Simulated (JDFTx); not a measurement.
# Geometry relaxation of I (part 1 of 3)

I (Fmmm, 1 atom in the cell), computed with Kohn-Sham DFT of a periodic cell, SCAN, SG15-PBE-1.2, no spin polarisation (JDFTx 1.7.0 (patched build)).

The structure derives from a Materials Project entry.

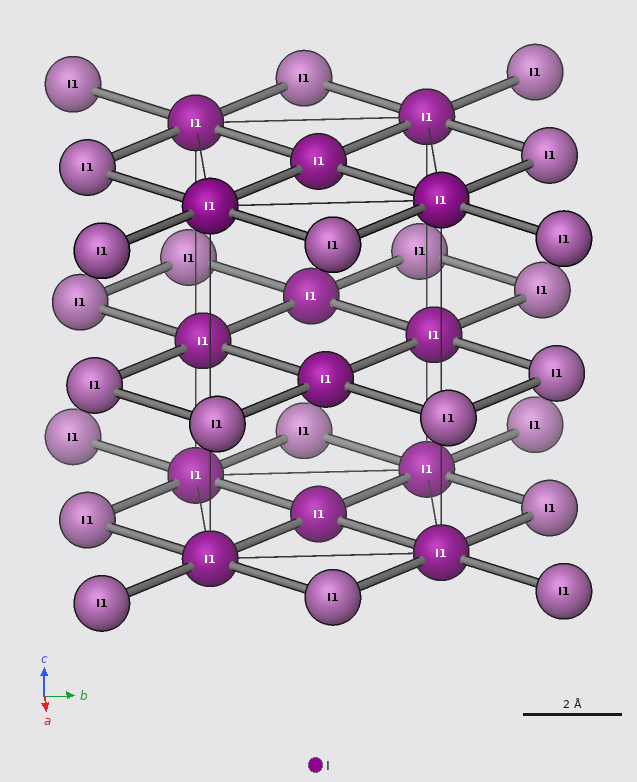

Figure 1. The structure as given in the input (ball-and-stick view of the cell 4 times as large as that of the calculation, set on its symmetry axes, seen at an oblique angle; neighbours outside the cell are drawn fainter; atoms are numbered from 1 in the order of the input).

### Results in brief

```csv
quantity,value
outcome,converged
space group (tolerance 0.01 Å),Fmmm (69)
electrons treated,17
free energy,−2694.4436 eV
Fermi energy,8.681 eV
gap on the k-point mesh,none (metallic)
pressure,0.00 GPa
final volume,38.44 Å³
largest force (length of the vector) at the end,under 0.001 eV/Å
final cell,"a = 4.543 Å, b = 4.541 Å, c = 3.110 Å, α = 70.01°, β = 69.94°, γ = 40.05°"
hardware,"1 thread of Intel Xeon (Granite Rapids), 32 GiB of memory available, shared host"
wall time,10 min
peak memory,0.13 GiB
```

### Remarks

Settings chosen away from the usual ones: functional set to SCAN. The settings depart from the standard set-up of this series, which can bear on the numbers. Points of doubt noted for this run: coarse mesh; metagga forces on grid. The cell holds an odd number of electrons but the run has no spin polarisation, so it comes out as a metal.

### Input file
```
lattice \
    0.0000000000     4.1427435300     4.1427435300 \
    4.4703369572     0.0000000000     4.4703369572 \
    7.3885270413     7.3885270413     0.0000000000
coords-type Lattice
ion I      0.0000000000     0.0000000000     0.0000000000 1

ion-species pseudo/I.upf
elec-cutoff 40
elec-ex-corr mgga-x-scan mgga-c-scan
kpoint-folding 3 3 3
elec-smearing Fermi 0.0018374661
elec-n-bands 14
electronic-SCF nIterations 100 energyDiffThreshold 1e-09
electronic-minimize nIterations 30 energyDiffThreshold 1e-7
forces-output-coords Cartesian
lattice-minimize nIterations 40 energyDiffThreshold 1e-6

dump-name run.$VAR
dump End Ecomponents EigStats BandEigs Kpoints Forces Stress ElecDensity KEdensity
```

Launched with:
```bash
jdftx -c 1 -i I.in -o I.out
```

### The program's output
```
*************** JDFTx 1.7.0 (patched build) ***************

Input parsed successfully to the following command list (including defaults):
[... the input with its defaults ...]

---------- Setting up symmetries ----------

Non-trivial transmission matrix:
[   1   0   0  ]
[  -1   1   0  ]
[   0   0   1  ]
with reduced lattice vectors:
[     -4.142744      4.142744      4.142744  ]
[      4.470337      0.000000      4.470337  ]
[      0.000000      7.388527      0.000000  ]

Found 8 point-group symmetries of the bravais lattice
Found 8 space-group symmetries with basis
Applied RMS atom displacement 0 bohrs to make symmetries exact.

---------- Initializing the Grid ----------
R =
[            0      4.14274      4.14274  ]
[      4.47034            0      4.47034  ]
[      7.38853      7.38853            0  ]
unit cell volume = 273.663
G =
[  -0.758336   0.702764   0.425199  ]
[   0.758336  -0.702764   0.425199  ]
[   0.758336   0.702764  -0.425199  ]
Minimum fftbox size, Smin = [  52  52  36  ]
Chosen fftbox size, S = [  54  54  54  ]

---------- Exchange Correlation functional ----------
Initialized LibXC exchange functional 'SCAN exchange of Sun, Ruzsinszky, and Perdew'
Initialized LibXC correlation functional 'SCAN correlation of Sun, Ruzsinszky, and Perdew'

---------- Setting up pseudopotentials ----------
Width of ionic core gaussian charges (only for fluid interactions / plotting) set to 0

Reading pseudopotential file 'pseudo/I.upf':
  'I' pseudopotential, 'PBE' functional
  Generated using ONCVPSP code by D. R. Hamann
  17 valence electrons, 0 orbitals, 6 projectors, 602 radial grid points, with lMax = 2
  Core radius for overlap checks: 2.82 bohrs.

Initialized 1 species with 1 total atoms.

Folded 1 k-points by 3x3x3 to 27 k-points.

---------- Setting up k-points, bands, fillings ----------
Reduced to 8 k-points under symmetry.
Computing the number of bands and number of electrons
Calculating initial fillings.
nElectrons:  17.000000   nBands: 14   nStates: 8

----- Setting up reduced wavefunction bases (one per k-point) -----
average nbasis = 3306.926 , ideal nbasis = 3306.741

---------- Setting up ewald sum ----------
Optimum gaussian width for ewald sums = 2.614105 bohr.
Real space sum over 2197 unit cells with max indices [  6  6  6  ]
Reciprocal space sum over 1859 terms with max indices [  6  6  5  ]

---------- Allocating electronic variables ----------
Initializing wave functions:  (No orbitals for LCAO)  bandwidth-limited random numbers

--------- Lattice Minimization ---------

Setting the auxilliary hamiltonian equal to the subspace hamiltonian.

-------- Electronic minimization -----------
Will mix electronic and kinetic density at each iteration.
	FillingsUpdate:  mu: +1.172894508  nElectrons: 17.000000
	FillingsUpdate:  mu: -2.077310818  nElectrons: 17.000000
SCF: Cycle:  0   F: -86.524773454869717   dF: -3.180e+01   |Residual|: 4.974e+00   |deigs|: 2.371e+00
	FillingsUpdate:  mu: -1.345467604  nElectrons: 17.000000
SCF: Cycle:  1   F: -93.734728370714166   dF: -7.210e+00   |Residual|: 8.366e+00   |deigs|: 5.604e-01
	FillingsUpdate:  mu: -13.150379182  nElectrons: 17.000000
SCF: Cycle:  2   F: +71.734487222743994   dF: +1.655e+02   |Residual|: 7.957e+01   |deigs|: 1.633e+01
	FillingsUpdate:  mu: -2.793412476  nElectrons: 17.000000
SCF: Cycle:  3   F: +65.085682886305989   dF: -6.649e+00   |Residual|: 1.002e+02   |deigs|: 3.463e+01
	FillingsUpdate:  mu: -1.718797148  nElectrons: 17.000000
SCF: Cycle:  4   F: -89.718349799309607   dF: -1.548e+02   |Residual|: 1.556e+01   |deigs|: 4.525e+01
	FillingsUpdate:  mu: -1.324746475  nElectrons: 17.000000
SCF: Cycle:  5   F: -91.948370085333423   dF: -2.230e+00   |Residual|: 1.364e+01   |deigs|: 3.200e-01
	FillingsUpdate:  mu: -0.513126556  nElectrons: 17.000000
SCF: Cycle:  6   F: -95.792035072512220   dF: -3.844e+00   |Residual|: 9.209e+00   |deigs|: 8.920e-01
	FillingsUpdate:  mu: -15.282171775  nElectrons: 17.000000
SCF: Cycle:  7   F: +137.552646046837168   dF: +2.333e+02   |Residual|: 5.641e+01   |deigs|: 1.343e+02
	FillingsUpdate:  mu: -2.393319157  nElectrons: 17.000000
SCF: Cycle:  8   F: +176.032005032176869   dF: +3.848e+01   |Residual|: 6.666e+01   |deigs|: 7.203e+01
	FillingsUpdate:  mu: -76.175257345  nElectrons: 17.000000
SCF: Cycle:  9   F: +302.707958538388993   dF: +1.267e+02   |Residual|: 9.245e+01   |deigs|: 4.190e+01
	FillingsUpdate:  mu: -29.115668950  nElectrons: 17.000000
SCF: Cycle: 10   F: +345.517975447732852   dF: +4.281e+01   |Residual|: 1.311e+02   |deigs|: 1.541e+03
	FillingsUpdate:  mu: -38.977316151  nElectrons: 17.000000
SCF: Cycle: 11   F: +293.028936715295345   dF: -5.249e+01   |Residual|: 1.134e+02   |deigs|: 1.552e+03
	FillingsUpdate:  mu: +0.156970574  nElectrons: 17.000000
SCF: Cycle: 12   F: +114.389893059743343   dF: -1.786e+02   |Residual|: 4.618e+01   |deigs|: 5.394e+01
	FillingsUpdate:  mu: -5.052449433  nElectrons: 17.000000
SCF: Cycle: 13   F: +308.412153973466275   dF: +1.940e+02   |Residual|: 1.209e+02   |deigs|: 4.794e+02
	FillingsUpdate:  mu: -5.667005288  nElectrons: 17.000000
SCF: Cycle: 14   F: +245.651458561008099   dF: -6.276e+01   |Residual|: 8.669e+01   |deigs|: 3.657e+02
	FillingsUpdate:  mu: -82.776471484  nElectrons: 17.000000
SCF: Cycle: 15   F: +302.740674118837546   dF: +5.709e+01   |Residual|: 1.067e+02   |deigs|: 6.524e+02
	FillingsUpdate:  mu: +2.321425890  nElectrons: 17.000000
SCF: Cycle: 16   F: -59.659946713637716   dF: -3.624e+02   |Residual|: 5.277e+00   |deigs|: 7.830e+02
	FillingsUpdate:  mu: -0.110417045  nElectrons: 17.000000
SCF: Cycle: 17   F: -91.551846873686316   dF: -3.189e+01   |Residual|: 2.234e+00   |deigs|: 2.337e+00
	FillingsUpdate:  mu: -0.287325919  nElectrons: 17.000000
SCF: Cycle: 18   F: -96.792037604003937   dF: -5.240e+00   |Residual|: 5.473e+00   |deigs|: 4.723e-01
	FillingsUpdate:  mu: -0.254090422  nElectrons: 17.000000
SCF: Cycle: 19   F: -97.253389668563770   dF: -4.614e-01   |Residual|: 6.073e+00   |deigs|: 7.092e-02
	FillingsUpdate:  mu: -0.258013706  nElectrons: 17.000000
SCF: Cycle: 20   F: -97.178921099443073   dF: +7.447e-02   |Residual|: 6.267e+00   |deigs|: 1.145e-02
	FillingsUpdate:  mu: -0.277919566  nElectrons: 17.000000
SCF: Cycle: 21   F: -97.042322690447492   dF: +1.366e-01   |Residual|: 6.385e+00   |deigs|: 2.592e-02
	FillingsUpdate:  mu: -0.278663190  nElectrons: 17.000000
SCF: Cycle: 22   F: -97.034339565779177   dF: +7.983e-03   |Residual|: 6.395e+00   |deigs|: 4.363e-03
	FillingsUpdate:  mu: -0.291043182  nElectrons: 17.000000
SCF: Cycle: 23   F: -96.984679313259164   dF: +4.966e-02   |Residual|: 6.425e+00   |deigs|: 1.487e-02
	FillingsUpdate:  mu: -0.297911734  nElectrons: 17.000000
SCF: Cycle: 24   F: -96.967496836841704   dF: +1.718e-02   |Residual|: 6.432e+00   |deigs|: 7.649e-03
	FillingsUpdate:  mu: -0.301741546  nElectrons: 17.000000
SCF: Cycle: 25   F: -96.956701157210659   dF: +1.080e-02   |Residual|: 6.349e+00   |deigs|: 9.783e-03
	FillingsUpdate:  mu: -0.307420794  nElectrons: 17.000000
SCF: Cycle: 26   F: -96.648899991340770   dF: +3.078e-01   |Residual|: 6.350e+00   |deigs|: 1.136e-01
	FillingsUpdate:  mu: -0.317950354  nElectrons: 17.000000
SCF: Cycle: 27   F: -96.809288330211288   dF: -1.604e-01   |Residual|: 6.931e+00   |deigs|: 1.173e-01
	FillingsUpdate:  mu: +0.092378403  nElectrons: 17.000000
SCF: Cycle: 28   F: -98.528441332687677   dF: -1.719e+00   |Residual|: 2.852e+00   |deigs|: 5.482e-01
	FillingsUpdate:  mu: +0.226592871  nElectrons: 17.000000
SCF: Cycle: 29   F: -98.941207791379711   dF: -4.128e-01   |Residual|: 1.227e+00   |deigs|: 1.983e-01
	FillingsUpdate:  mu: +0.251656722  nElectrons: 17.000000
SCF: Cycle: 30   F: -98.997054278568129   dF: -5.585e-02   |Residual|: 5.097e-01   |deigs|: 3.070e-02
	FillingsUpdate:  mu: +0.263119827  nElectrons: 17.000000
SCF: Cycle: 31   F: -99.013798153648992   dF: -1.674e-02   |Residual|: 3.174e-01   |deigs|: 1.278e-02
	FillingsUpdate:  mu: +0.275357889  nElectrons: 17.000000
SCF: Cycle: 32   F: -99.015443883355758   dF: -1.646e-03   |Residual|: 1.267e-01   |deigs|: 1.234e-02
	FillingsUpdate:  mu: +0.279059651  nElectrons: 17.000000
SCF: Cycle: 33   F: -99.010413413111209   dF: +5.030e-03   |Residual|: 5.530e-02   |deigs|: 3.642e-03
	FillingsUpdate:  mu: +0.277674023  nElectrons: 17.000000
SCF: Cycle: 34   F: -99.016416049241386   dF: -6.003e-03   |Residual|: 3.350e-02   |deigs|: 3.037e-03
	FillingsUpdate:  mu: +0.277953356  nElectrons: 17.000000
SCF: Cycle: 35   F: -99.017029597041287   dF: -6.135e-04   |Residual|: 2.781e-02   |deigs|: 1.074e-03
	FillingsUpdate:  mu: +0.277779447  nElectrons: 17.000000
SCF: Cycle: 36   F: -99.017117298939382   dF: -8.770e-05   |Residual|: 1.732e-02   |deigs|: 8.699e-04
	FillingsUpdate:  mu: +0.277644368  nElectrons: 17.000000
SCF: Cycle: 37   F: -99.017154256423140   dF: -3.696e-05   |Residual|: 6.630e-03   |deigs|: 4.920e-04
	FillingsUpdate:  mu: +0.278252567  nElectrons: 17.000000
SCF: Cycle: 38   F: -99.017165147375763   dF: -1.089e-05   |Residual|: 3.387e-03   |deigs|: 3.602e-04
	FillingsUpdate:  mu: +0.278392019  nElectrons: 17.000000
SCF: Cycle: 39   F: -99.017166443611757   dF: -1.296e-06   |Residual|: 1.627e-03   |deigs|: 1.542e-04
	FillingsUpdate:  mu: +0.278403997  nElectrons: 17.000000
SCF: Cycle: 40   F: -99.017166921052322   dF: -4.774e-07   |Residual|: 3.726e-04   |deigs|: 9.538e-05
	FillingsUpdate:  mu: +0.278392407  nElectrons: 17.000000
SCF: Cycle: 41   F: -99.017166998944077   dF: -7.789e-08   |Residual|: 9.528e-05   |deigs|: 5.966e-05
	FillingsUpdate:  mu: +0.278388983  nElectrons: 17.000000
SCF: Cycle: 42   F: -99.017167007916356   dF: -8.972e-09   |Residual|: 5.854e-05   |deigs|: 5.301e-05
	FillingsUpdate:  mu: +0.278387315  nElectrons: 17.000000
SCF: Cycle: 43   F: -99.017167010773889   dF: -2.858e-09   |Residual|: 1.959e-05   |deigs|: 5.718e-05
	FillingsUpdate:  mu: +0.278387965  nElectrons: 17.000000
SCF: Cycle: 44   F: -99.017167011229191   dF: -4.553e-10   |Residual|: 7.817e-06   |deigs|: 6.707e-05
	FillingsUpdate:  mu: +0.278388169  nElectrons: 17.000000
SCF: Cycle: 45   F: -99.017167011463371   dF: -2.342e-10   |Residual|: 3.041e-06   |deigs|: 6.379e-04
SCF: Converged (|Delta E|<1.000000e-09 for 2 iters).

Setting wave functions to eigenvectors of Hamiltonian
# Lattice vectors:
R =
[            0      4.14274      4.14274  ]
[      4.47034            0      4.47034  ]
[      7.38853      7.38853            0  ]
unit cell volume = 273.663

# Strain tensor in Cartesian coordinates:
[            0            0            0  ]
[            0            0            0  ]
[            0            0            0  ]

# Stress tensor in Cartesian coordinates [Eh/a0^3]:
[  0.000112062            0            0  ]
[            0  0.000184429            0  ]
[            0            0 -8.75068e-06  ]

# Ionic positions in lattice coordinates:
ion I   0.000000000000000   0.000000000000000   0.000000000000000 1

# Forces in Cartesian coordinates:
force I  -0.000000000000000   0.000000000000000  -0.000000000000000 1

# Energy components:
   Eewald =      -62.5273996890927464
       EH =       26.2430931791137567
     Eloc =      -77.1005402299775966
      Enl =      -18.7794114691780258
      Exc =       -9.4813474539560829
       KE =       42.6286745046533397
-------------------------------------
     Etot =      -99.0169311584373588
       TS =        0.0002358530260177
-------------------------------------
        F =      -99.0171670114633713

LatticeMinimize: Iter:   0  F: -99.017167011463371  |grad|_K:  9.104e-03

-------- Electronic minimization -----------
Will mix electronic and kinetic density at each iteration.
	FillingsUpdate:  mu: +0.278388169  nElectrons: 17.000000
	FillingsUpdate:  mu: +0.280140028  nElectrons: 17.000000
SCF: Cycle:  0   F: -99.017230028103398   dF: -1.216e-04   |Residual|: 3.134e-02   |deigs|: 1.006e-03
	FillingsUpdate:  mu: +0.279812595  nElectrons: 17.000000
SCF: Cycle:  1   F: -99.017243928600678   dF: -1.390e-05   |Residual|: 1.659e-02   |deigs|: 1.158e-03
	FillingsUpdate:  mu: +0.279572530  nElectrons: 17.000000
SCF: Cycle:  2   F: -99.017247847912543   dF: -3.919e-06   |Residual|: 3.164e-03   |deigs|: 1.066e-03
	FillingsUpdate:  mu: +0.279737299  nElectrons: 17.000000
SCF: Cycle:  3   F: -99.017248629505488   dF: -7.816e-07   |Residual|: 2.611e-03   |deigs|: 4.839e-04
	FillingsUpdate:  mu: +0.279710654  nElectrons: 17.000000
SCF: Cycle:  4   F: -99.017248933113734   dF: -3.036e-07   |Residual|: 2.917e-04   |deigs|: 2.159e-04
	FillingsUpdate:  mu: +0.279700271  nElectrons: 17.000000
SCF: Cycle:  5   F: -99.017249018441419   dF: -8.533e-08   |Residual|: 1.856e-04   |deigs|: 1.469e-04
	FillingsUpdate:  mu: +0.279691970  nElectrons: 17.000000
SCF: Cycle:  6   F: -99.017249048177916   dF: -2.974e-08   |Residual|: 1.247e-04   |deigs|: 1.384e-04
	FillingsUpdate:  mu: +0.279695846  nElectrons: 17.000000
SCF: Cycle:  7   F: -99.017249050851788   dF: -2.674e-09   |Residual|: 3.966e-05   |deigs|: 1.502e-04
	FillingsUpdate:  mu: +0.279694972  nElectrons: 17.000000
SCF: Cycle:  8   F: -99.017249052853515   dF: -2.002e-09   |Residual|: 6.846e-06   |deigs|: 1.577e-03
	FillingsUpdate:  mu: +0.279694776  nElectrons: 17.000000
SCF: Cycle:  9   F: -99.017249052919794   dF: -6.628e-11   |Residual|: 3.597e-06   |deigs|: 3.502e-04
	FillingsUpdate:  mu: +0.279694465  nElectrons: 17.000000
SCF: Cycle: 10   F: -99.017249052937487   dF: -1.769e-11   |Residual|: 2.742e-06   |deigs|: 3.599e-05
SCF: Converged (|Delta E|<1.000000e-09 for 2 iters).

Setting wave functions to eigenvectors of Hamiltonian
LatticeMinimize: 	Wolfe criterion not satisfied: alpha: 1  (E-E0)/|gdotd0|: -0.989857  gdotd/gdotd0: 0.978659 (taking cubic step)

-------- Electronic minimization -----------
Will mix electronic and kinetic density at each iteration.
	FillingsUpdate:  mu: +0.279694465  nElectrons: 17.000000
	FillingsUpdate:  mu: +0.283206741  nElectrons: 17.000000
SCF: Cycle:  0   F: -99.017331981518211   dF: -4.877e-04   |Residual|: 6.272e-02   |deigs|: 1.019e-04
	FillingsUpdate:  mu: +0.282554367  nElectrons: 17.000000
SCF: Cycle:  1   F: -99.017388312095164   dF: -5.633e-05   |Residual|: 3.291e-02   |deigs|: 2.259e-03
	FillingsUpdate:  mu: +0.282067748  nElectrons: 17.000000
[... 7 further cycles ...]
SCF: Cycle:  9   F: -99.017407824718418   dF: -3.829e-10   |Residual|: 1.058e-05   |deigs|: 5.749e-06
	FillingsUpdate:  mu: +0.282316895  nElectrons: 17.000000
SCF: Cycle: 10   F: -99.017407824812054   dF: -9.364e-11   |Residual|: 8.927e-06   |deigs|: 5.511e-06
SCF: Converged (|Delta E|<1.000000e-09 for 2 iters).

Setting wave functions to eigenvectors of Hamiltonian
LatticeMinimize: 	Wolfe criterion not satisfied: alpha: 3  (E-E0)/|gdotd0|: -2.90549  gdotd/gdotd0: 0.935077 (taking cubic step)

-------- Electronic minimization -----------
Will mix electronic and kinetic density at each iteration.
	FillingsUpdate:  mu: +0.282316895  nElectrons: 17.000000
	FillingsUpdate:  mu: +0.289377417  nElectrons: 17.000000
SCF: Cycle:  0   F: -99.017400132731325   dF: -1.959e-03   |Residual|: 1.260e-01   |deigs|: 1.446e-04
	FillingsUpdate:  mu: +0.288077642  nElectrons: 17.000000
SCF: Cycle:  1   F: -99.017627515441774   dF: -2.274e-04   |Residual|: 6.587e-02   |deigs|: 4.500e-03
	FillingsUpdate:  mu: +0.287094726  nElectrons: 17.000000
[... 8 further cycles ...]
SCF: Cycle: 10   F: -99.017703404904296   dF: -5.186e-10   |Residual|: 1.015e-05   |deigs|: 1.526e-06
	FillingsUpdate:  mu: +0.287601823  nElectrons: 17.000000
SCF: Cycle: 11   F: -99.017703404989859   dF: -8.556e-11   |Residual|: 2.054e-06   |deigs|: 1.426e-06
SCF: Converged (|Delta E|<1.000000e-09 for 2 iters).

Setting wave functions to eigenvectors of Hamiltonian
# Lattice vectors:
R =
[            0      4.12168      4.12168  ]
[      4.43296            0      4.43296  ]
[      7.39147      7.39147            0  ]
unit cell volume = 270.102

# Strain tensor in Cartesian coordinates:
[  -0.00508546            0            0  ]
[            0  -0.00836167            0  ]
[            0            0  0.000397736  ]

# Stress tensor in Cartesian coordinates [Eh/a0^3]:
[  9.24187e-05            0            0  ]
[            0  0.000159671            0  ]
[            0            0 -8.81994e-06  ]

# Ionic positions in lattice coordinates:
ion I   0.000000000000000   0.000000000000000   0.000000000000000 1

# Forces in Cartesian coordinates:
force I  -0.000000000000000   0.000000000000000   0.000000000000000 1

# Energy components:
   Eewald =      -62.7265818738220204
       EH =       26.1452589585459023
     Eloc =      -76.8081256859799879
      Enl =      -18.7775633272378215
      Exc =       -9.4853530066310974
       KE =       42.6348996212625622
-------------------------------------
     Etot =      -99.0174653138624734
       TS =        0.0002380911273833
-------------------------------------
        F =      -99.0177034049898595

LatticeMinimize: Iter:   1  F: -99.017703404989859  |grad|_K:  7.684e-03  alpha:  7.000e+00  linmin: -9.997e-01

-------- Electronic minimization -----------
Will mix electronic and kinetic density at each iteration.
	FillingsUpdate:  mu: +0.287601823  nElectrons: 17.000000
	FillingsUpdate:  mu: +0.354434238  nElectrons: 17.000000
SCF: Cycle:  0   F: -98.993657762653314   dF: -1.754e-01   |Residual|: 1.202e+00   |deigs|: 1.246e-02
	FillingsUpdate:  mu: +0.342009510  nElectrons: 17.000000
SCF: Cycle:  1   F: -99.012391238698910   dF: -1.873e-02   |Residual|: 6.221e-01   |deigs|: 3.920e-02
	FillingsUpdate:  mu: +0.331946487  nElectrons: 17.000000
[... 10 further cycles ...]
SCF: Cycle: 12   F: -99.018774463249173   dF: -3.386e-10   |Residual|: 4.505e-06   |deigs|: 1.005e-06
	FillingsUpdate:  mu: +0.338141491  nElectrons: 17.000000
SCF: Cycle: 13   F: -99.018774463356081   dF: -1.069e-10   |Residual|: 1.784e-06   |deigs|: 5.628e-07
SCF: Converged (|Delta E|<1.000000e-09 for 2 iters).
```
